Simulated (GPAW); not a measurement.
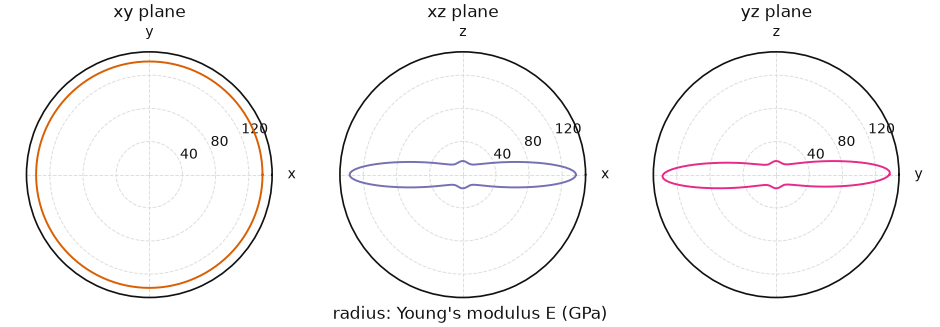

The plot gives the computed Young's modulus as a function of direction in the xy, xz and yz planes.

Method: PAW DFT in plane waves, on a grid or in atomic orbitals, no spin polarisation; elastic constants in Voigt order on the axes of the given cell (GPAW 26.7.0). Level: WC.

Q: For which of these solids was it computed?
A. HfS₂, P-3m1 (No. 164), 22.2 Å³/atom
B. GaP, P6_3mc (No. 186), 20.6 Å³/atom
C. InP, F-43m (No. 216), 25.3 Å³/atom

A: A, HfS₂: E along x, y, z: 137, 137, 16.5 GPa. The others give: GaP, E along x, y, z: 138, 138, 171 GPa; InP, E along x, y, z: 57.2, 57.2, 57.2 GPa.

Timing: 3 timed runs behind this (WC elastic-constant; inputs of 2 to 4 atoms) took 4.7 to 13 min of wall time each, on one thread of Arm Neoverse V1 or Arm Neoverse V2. The hosts were shared with other jobs, which can slow a run.
